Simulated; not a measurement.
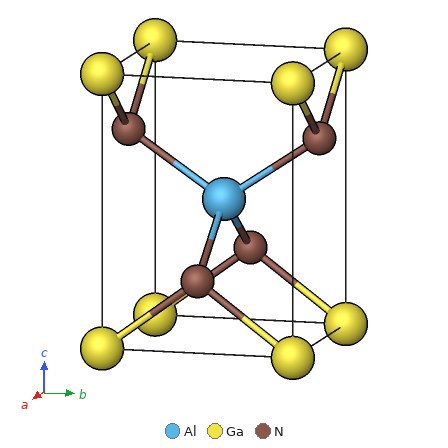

System: substitution (removed Al, added Si) in AlGaN₂. The picture shows the cell.

Starting cell:
```yaml
crystal:
  lattice:
    - [3.16830, 0.00000, 0.00000]
    - [0.00000, 3.16830, 0.00000]
    - [0.00000, 0.00000, 4.46310]
  atoms:
    - { symbol: Al, position: [0.50000, 0.50000, 0.50000] }
    - { symbol: Ga, position: [0.00000, 0.00000, 0.00000] }
    - { symbol: N, position: [0.50000, 0.00000, 0.73830] }
    - { symbol: N, position: [0.00000, 0.50000, 0.26170] }
```

How it was computed, with an electronic-structure code: charge states of a point defect in a periodic supercell, each relaxed, energies over the elements' standard states with the Fermi level at the host's valence band top, point-charge and potential alignment terms added, no band filling term, levels over that top; plane waves with PAW datasets; energies extrapolated to zero smearing. Level: PBE, allowed.

host atoms in supercell 32; wave cutoff 420 eV; k mesh 2×2×2; occupations Gaussian; smearing width 0.01 eV; k shift (0, 0, 0) (mesh steps); start displacement 0 Å; defect kind substitution; removed element Al; added element Si; defect place (0.5, 0.5, 0.5) (fraction of the host cell vector); host gap 2.645 eV; static dielectric xx yy zz (9.62, 9.62, 9.67).

Predict the formation energy of each charge state against the Fermi level.

Of the charges run, +1 is the lowest at every Fermi level in the gap, so no transition level between them lies inside it. Of the charges run, the lowest is +1 at the valence band top, +1 at mid-gap and +1 at the conduction band bottom, 2.65 eV higher. With the Fermi level at mid-gap the formation energy is 0.2 eV against the elements' standard states.

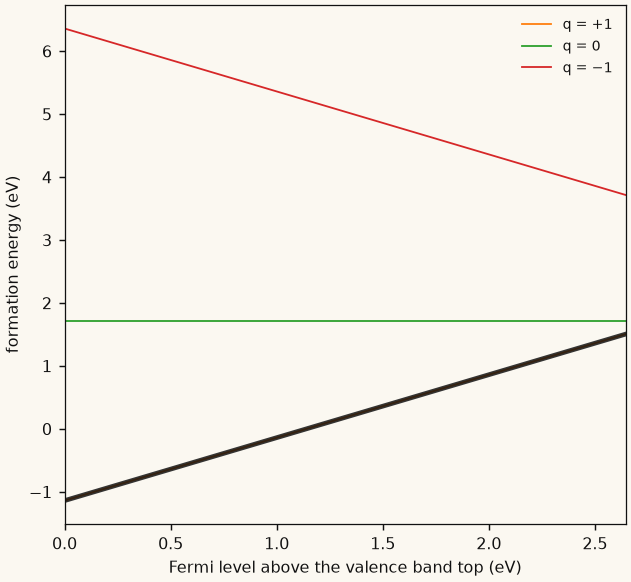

The thick line follows the lowest charge state; the axis spans the host's computed gap.

Note: bands overlap; charged cell in a neutralising background; coarse k mesh; narrow smearing for a metal; no spin polarisation, a magnetic state may lie lower; potential alignment in doubt; small supercell; starting moments lost; symmetry that the supercell leaves at the site kept.

Wall-clock times with 32 atoms in the input: PBE single point, 4.9 s on 4 threads of Intel Xeon Platinum 8375C (Ice Lake); PBE relaxation (3 runs), 11 to 57 s each on 4 threads of Intel Xeon at 2.7 GHz. Launch command of the longest: `dft run input.yaml --threads 4 --pin off --max-ram 10240MiB --backend cpu --events-out ev --progress --plain --runs-dir out`. This isn't a like-for-like benchmark. The machines were shared with other jobs. The program was a development build.
